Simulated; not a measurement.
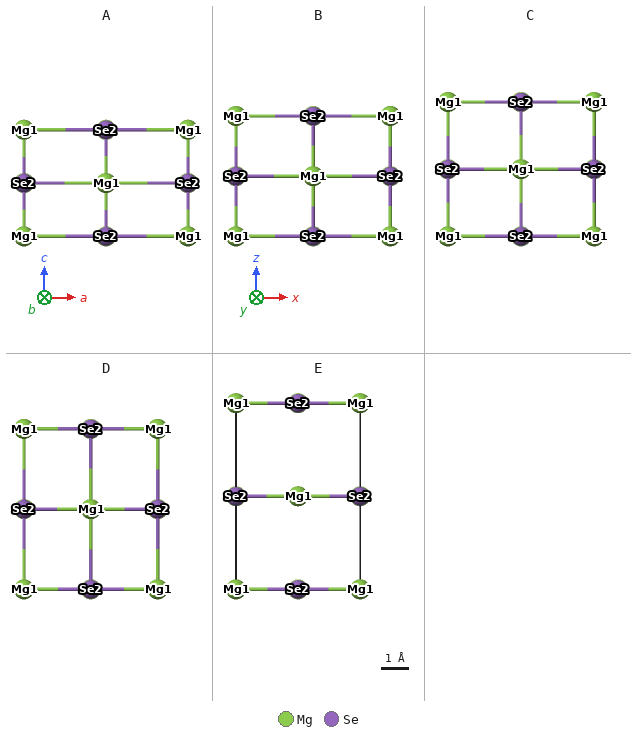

A scan of a crystal of MgSe (Fm-3m) along one coordinate. x, y and z are the Cartesian axes of the input. Style: ball-and-stick. Shown: the conventional cell (4 times the calculation's cell), along the b axis. Lengths and directions refer to the drawn axes.

All numbers below come from DFT r2SCAN, scalar-relativistic, plane waves, PAW. Set-up: plane-wave cutoff 500 eV; k-point mesh 10 × 10 × 10; occupations gaussian; smearing width 0.05 eV; no spin polarisation. Energies (free energies at the smearing named) are counted from the cell as listed in its source, which wasn't relaxed.

Question: Which coordinate changes from frame to frame?

Answer: The ratio of the cell's length along z to its lengths across, counted as 1 for the reference, is changed at fixed volume (a tetragonal or Bain path), with the atoms kept at their fractional coordinates. In the frames the relative ratio is 0.65 (A), 0.78 (B), 0.92 (C), 1.20 (D), 1.50 (E). Their energies are 1406 meV/atom, 338 meV/atom, 30 meV/atom, 117 meV/atom, 588 meV/atom.

Run times: 13 of the runs behind this (r2SCAN single point; inputs of 2 atoms) took 4.8 to 13 s of wall time each (median 9.4 s), on one thread of Arm Neoverse V1. The hosts were shared with other jobs. The program was a development build.
